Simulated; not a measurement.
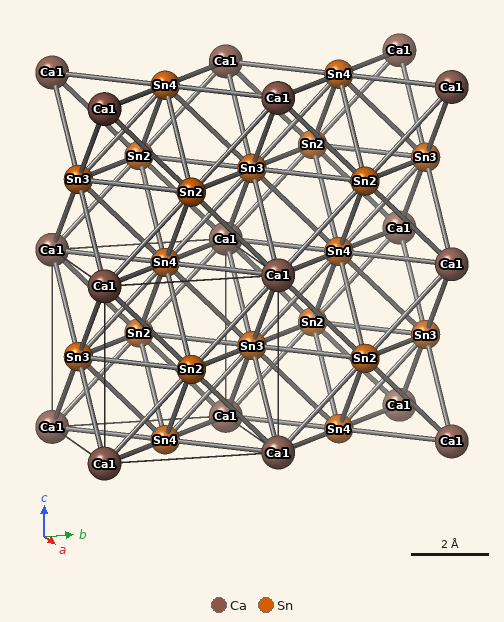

Fig. 1: The input geometry (ball-and-stick view of the cell of the calculation, repeated 1 × 2 × 2, seen slightly off an axis; atoms are numbered from 1 in the order of the input).

# Run report: CaSn3, single-point calculation

- system: CaSn3 (4 atoms in the cell)
- method: DFT PBE, scalar-relativistic, plane waves, PAW

The structure derives from an entry of the Crystallography Open Database. The run did not end well. It belongs to a series of runs on one base structure; here: input drawn at random. Figures and captions count atoms from 1; the log counts them from 0 in places.

## Log
```
Engine: dft, aarch64-unknown-linux-gnu
Pseudopotentials: kind: paw
Pseudopotential: Ca, paw, valence charge 10, recommended cutoff 420 eV (normal), Ca.paw
Pseudopotential: Sn, paw, valence charge 14, recommended cutoff 420 eV (normal), Sn.paw
Functional definition: PBE
  parameter kappa = 0.804
  parameter beta = 0.06672455060314922
  exchange = pbe_x(kappa = kappa, mu = beta*pi^2/3)
  correlation = pbe_c(beta = beta)
Crystal: 4 atoms, lattice volume = 105.958 Å³
Basis set: ecut = 420 eV, 2103 PW (Γ), exchange–correlation on 64×64×64 points (8 copies of the dense FFT grid, shifted against one another)
Bands: 32, of which v1, the nominal top of the filled ones, is band 26 counted from 1 (25 counted from 0)
Symmetry: 48 space group operations
Space group: Pm-3m (ITA 221), of the structure as read, at distance tolerance 4.7e-5 Å
k-points: 10 of 64
Non-local potential: Ca, projectors of the file, l = 0: 3, l = 1: 2, l = 2: 2
Non-local potential: Sn, projectors of the file, l = 0: 2, l = 1: 2, l = 2: 2, l = 3: 2
PAW form: soft (Blöchl's): semilocal exchange-correlation on the pseudo side does not see the compensation charge
PAW one-centre angular grid: Ca, 110 points (default); XC on 64 Gauss nodes
PAW one-centre angular grid: Sn, 590 points (default); XC on 64 Gauss nodes
Initial density: superposition of atomic densities (neutral atoms: chi_scale 0, normalization atom), corrected by the library's trained network
Initial wavefunctions: pseudopotential atomic-orbital guess
Functional: x = pbe(κ = 0.804, μ = 0.2195149727645171), c = pbe(β = 0.06672455060314922)
SCF iter   1: F=—  HF=-19890.907466 eV  |F-HF|=—  |Δ(HF+E_count)|=         —  Δρ=1.20e-3  dr2=3.92e-3  ethr=1.77e-3  ⟨swp⟩=8.9  Hψ=1565  notcnv=0
preconditioner: auto → Kerker (q_TF=auto, 2.423 Å⁻¹)  [metal: Δε(μ)=0.033 eV  Ē_g=19.067 eV  σ=0.100 eV  W_gap=0.18  n_scr=26 (ndim 8)  ℏωp=25.5 eV  f_vac=0.000  D(μ)=4.09/eV (n_scr^D=26)]
SCF iter   2: F=—  HF=-19890.907513 eV  |F-HF|=—  |Δ(HF+E_count)|=   4.75e-5  Δρ=7.30e-4  dr2=1.32e-3  ethr=7.53e-6  ⟨swp⟩=2.5  Hψ=615  notcnv=0
SCF iter   3: F=—  HF=-19890.907275 eV  |F-HF|=—  |Δ(HF+E_count)|=   2.38e-4  Δρ=2.14e-4  dr2=1.04e-4  ethr=2.53e-6  ⟨swp⟩=2.0  Hψ=388  notcnv=0
SCF iter   4: F=—  HF=-19890.907253 eV  |F-HF|=—  |Δ(HF+E_count)|=   2.15e-5  Δρ=6.94e-5  dr2=3.68e-6  ethr=2.00e-7  ⟨swp⟩=2.4  Hψ=507  notcnv=0
SCF iter   5: F=—  HF=-19890.907217 eV  |F-HF|=—  |Δ(HF+E_count)|=   3.66e-5  Δρ=1.94e-5  dr2=4.05e-7  ethr=7.09e-9  ⟨swp⟩=2.0  Hψ=518  notcnv=0
SCF iter   6: F=-19890.907217 eV  HF=-19890.907217 eV  |F-HF|=3.64e-9  |Δ(HF+E_count)|=   1.69e-7  Δρ=4.40e-6  dr2=3.00e-8  ethr=1.92e-10  ⟨swp⟩=8.7  Hψ=1580  notcnv=0
SCF 1 converged in 6 iterations: F = -19890.907217 eV  dr2 = 3.00e-8
  greatest PAW one-centre occupation: 0.995 electrons in one spin orbital (limit 2), on the Ca atom at site 0 (counted from 0), in its partial waves of l = 0
```

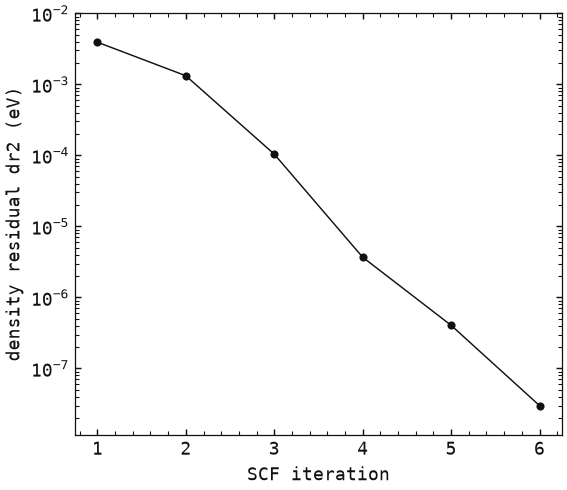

Fig. 2: Convergence of the self-consistent field: density residual dr2 against the SCF iteration. The run ended after 6 iterations.

```
NSCF: frozen V_eff on 20 k-points
NSCF: frozen V_eff on 20 k-points
NSCF: frozen V_eff on 20 k-points
NSCF: frozen V_eff on 14 k-points
NSCF: frozen V_eff on 20 k-points
NSCF: frozen V_eff on 9 k-points
NSCF: frozen V_eff on 14 k-points
NSCF: frozen V_eff on 20 k-points
NSCF: frozen V_eff on 8 k-points
NSCF: frozen V_eff on 8 k-points
NSCF: frozen V_eff on 17 k-points
NSCF: frozen V_eff on 17 k-points
NSCF: frozen V_eff on 17 k-points
NSCF: frozen V_eff on 17 k-points
NSCF: frozen V_eff on 20 k-points
NSCF: frozen V_eff on 1 k-points
NSCF: frozen V_eff on 20 k-points
NSCF: frozen V_eff on 16 k-points
NSCF: frozen V_eff on 12 k-points
NSCF: frozen V_eff on 20 k-points
NSCF: frozen V_eff on 15 k-points
NSCF: frozen V_eff on 7 k-points
NSCF: frozen V_eff on 20 k-points
NSCF: frozen V_eff on 6 k-points
NSCF: frozen V_eff on 8 k-points
NSCF: frozen V_eff on 20 k-points
NSCF: frozen V_eff on 6 k-points
NSCF: frozen V_eff on 5 k-points
NSCF: frozen V_eff on 20 k-points
```

This output came from the following input.

## Input
```yaml
crystal:
  lattice:
    - [4.732, 0.0, 0.0]
    - [0.0, 4.732, 0.0]
    - [0.0, 0.0, 4.732]
  atoms:
    - { symbol: Ca, position: [0.0, 0.0, 0.0] }
    - { symbol: Sn, position: [0.0, 0.5, 0.5] }
    - { symbol: Sn, position: [0.5, 0.0, 0.5] }
    - { symbol: Sn, position: [0.5, 0.5, 0.0] }
basis:
  ecutwfc: 420
  precision: f64
kpoints:
  mp_grid: { grid: [4, 4, 4] }
  band_path: { path: [VBM, CBM], npoints: 5 }
hamiltonian:
  xc: pbe
scf:
  occupations: { method: gaussian, width: 0.1 }
output:
  forces: true
  stress: true
  eigenvalues: true
```

Run as:
```bash
dft run input.yaml --threads 1 --pin off --max-ram 1331MiB --backend cpu --events-out ev --progress --plain --runs-dir out
```

## What the run reported

```tsv
quantity	value
outcome	stopped at the time limit
space group (tolerance 0.01 Å)	Pm-3m (221)
hardware	1 thread of Arm Neoverse N1, 98 GiB of memory available, shared host
wall time	45 s
peak memory	0.4 GiB
```

## Diagnosis

The run was cut off by its time limit, so the output is incomplete.
